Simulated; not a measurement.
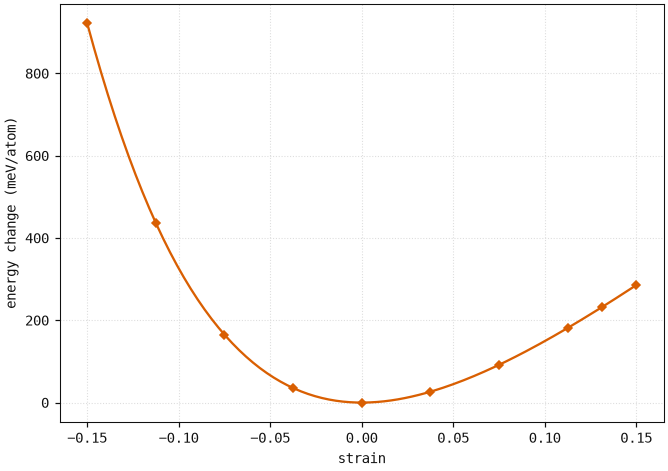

The plot gives the computed energy change against strain.

Method: homogeneous strain of a crystal along one Voigt pattern with engineering shear, fractional coordinates fixed, by plane-wave density functional theory with PAW datasets, free energies less that of the undisturbed cell, pressure positive in compression; scalar-relativistic. Level: PBE, no spin polarisation.

**For which of these solids was it computed?**
A. SiO₂, P3_121 (No. 152), 13.3 Å³/atom, strain pattern [0, 1, 0, 0, 0, 0]
B. Ag, Fm-3m (No. 225), 17.8 Å³/atom, strain pattern [1, 1, 0, 0, 0, 0]
C. ZnS, P6_3mc (No. 186), 19.6 Å³/atom, strain pattern [0, 0, 0, 0, 1, 0]

B, Ag: energy change from 0 meV/atom to 922 meV/atom. The others give: SiO₂, energy change from 0.00 meV/atom to 5.45 meV/atom; ZnS, energy change from 0.00 meV/atom to 8.22 meV/atom.

For ZnS, limits of the calculation: reference crystal is not relaxed.

Timing: 27 of the runs behind this (PBE single point) took 6 to 39 s of wall time each (median 11 s), on 1 to 2 threads of AMD EPYC (Zen 3) or Arm Neoverse V2. The hosts were shared with other jobs. The program was a development build.
